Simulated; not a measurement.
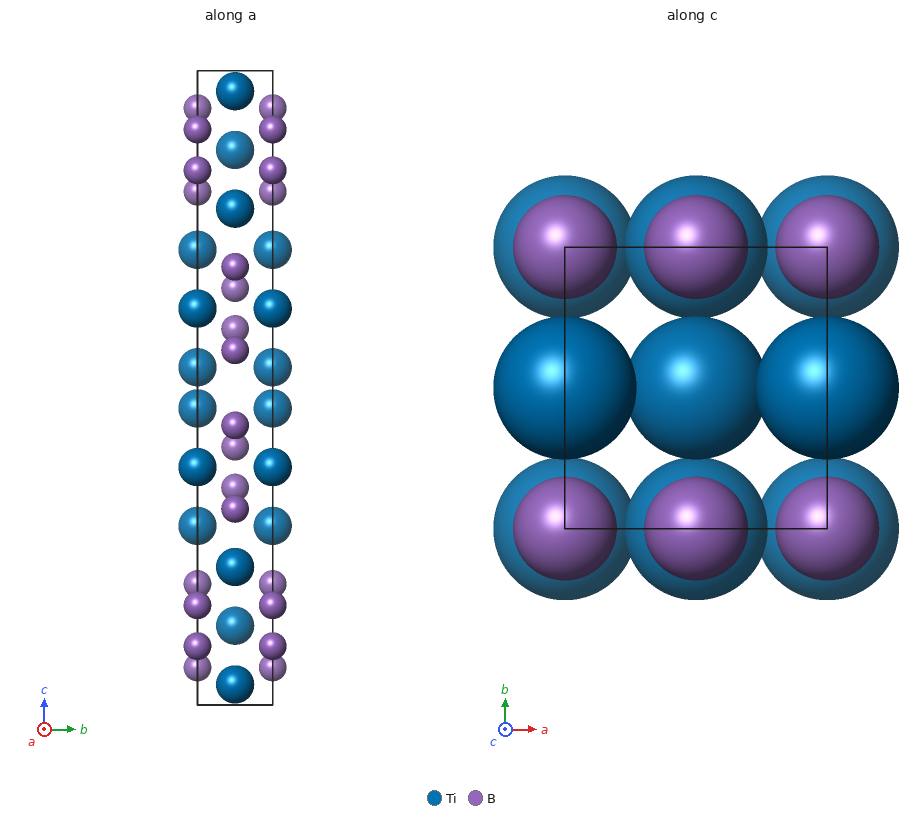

View along the a axis and along the c axis, drawn as a spheres-only model. One conventional unit cell is framed, with atoms on its boundary repeated.

Ti₃B₄, space group Immm (No. 71), a = 3.04 Å, b = 3.26 Å, c = 27.49 Å, α = 90.00°, β = 90.00°, γ = 90.00°.

Calculation details: DFT PBE, scalar-relativistic, plane waves, PAW; plane waves up to 420 eV, k-points about 0.16 Å⁻¹ apart, Gaussian smearing of 0.15 eV, no spin polarisation.

Question: What is the electronic character?

Answer: No gap: in this calculation bands cross the Fermi level.

Question: What is the computed pressure?

Answer: The computed pressure is 6.2 GPa (compressed: it would expand). The stress isn't hydrostatic: its largest component is 18.0 GPa in size.

The cell started as a structure listed in the Materials Project. The cell was then strained or its atoms displaced on purpose. An electronic-structure calculation with the program was run on it.

At this level of theory the cell isn't at rest (compressed, at 6 GPa and forces up to 9.4 eV/Å), so its distances can differ from those at equilibrium, the more so the softer the solid.

Run time: the PBE single point behind this (14 atoms in its input) took 72 s of wall time on 2 threads of Arm Neoverse V2, with a peak memory of 1.4 GiB. Command: `dft run input.yaml --threads 2 --pin off --max-ram 5120MiB --backend cpu --events-out ev --progress --plain --runs-dir out`. The host was shared, so the time is rough. The program was a development build.
